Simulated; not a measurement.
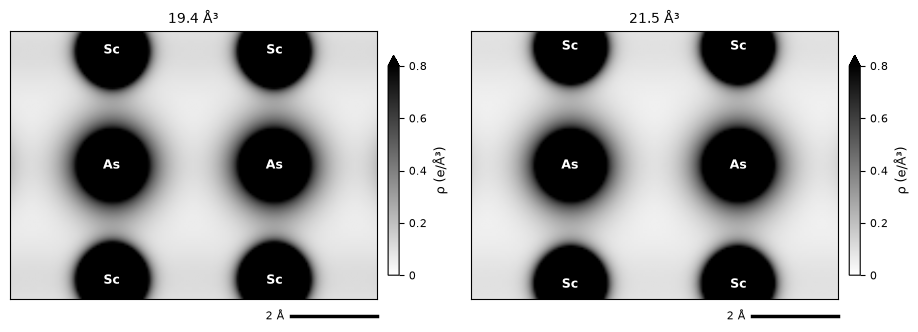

ScAs. The valence pseudo-density of cells scaled evenly to different volumes (given per atom above each panel), on the (101̄) plane of each (indices in the axes of the cell below), at one length scale and on one colour scale.

Level of theory: DFT, LDA, PAW with the program's default frozen-core files, scalar-relativistic.

Core electrons are frozen (PAW), and the valence fields are smoothed inside the atomic spheres.

The largest cell:

```cif
data_structure
_symmetry_space_group_name_H-M 'P 1'
_symmetry_Int_Tables_number 1
_cell_length_a 3.9310
_cell_length_b 3.9310
_cell_length_c 3.9310
_cell_angle_alpha 60.000
_cell_angle_beta 60.000
_cell_angle_gamma 60.000
_cell_volume 42.95
loop_
_atom_site_label
_atom_site_type_symbol
_atom_site_fract_x
_atom_site_fract_y
_atom_site_fract_z
_atom_site_occupancy
Sc1 Sc 0.00000 0.00000 0.00000 1
As1 As 0.50000 0.50000 0.50000 1
```

| volume (Å³/atom) | Sc–As contact in the plane (Å) | ρ at its midpoint (e/Å³) | pressure (GPa) | 
| --- | --- | --- | --- |
| 19.41 | 2.687 | 0.299 | −1.2 | 
| 20.24 | 2.725 | ? | ? | 
| 21.48 | 2.780 | 0.263 | −8.9 | 

> What values belong in the row with question marks?

Over the known rows ln ρ falls by 1.38 per Å of Sc–As distance (the line through the two), which gives 0.284 e/Å³ at 2.725 Å; the calculation gives 0.283 e/Å³. For the pressure, a straight line in volume between the neighbouring rows gives −4.3 GPa; the calculation gives −4.8, lower because pressure rises ever faster on compression.

Time and hardware: 3 timed runs behind this (inputs of 2 atoms) took 3.4 to 3.9 s of wall time each, on one thread of Arm Neoverse V2. Launch command: `dft run input.yaml --threads 1 --pin off --max-ram 3072MiB --backend cpu --events-out ev --progress --plain --runs-dir out`. The hosts were shared, and the program was a development build.
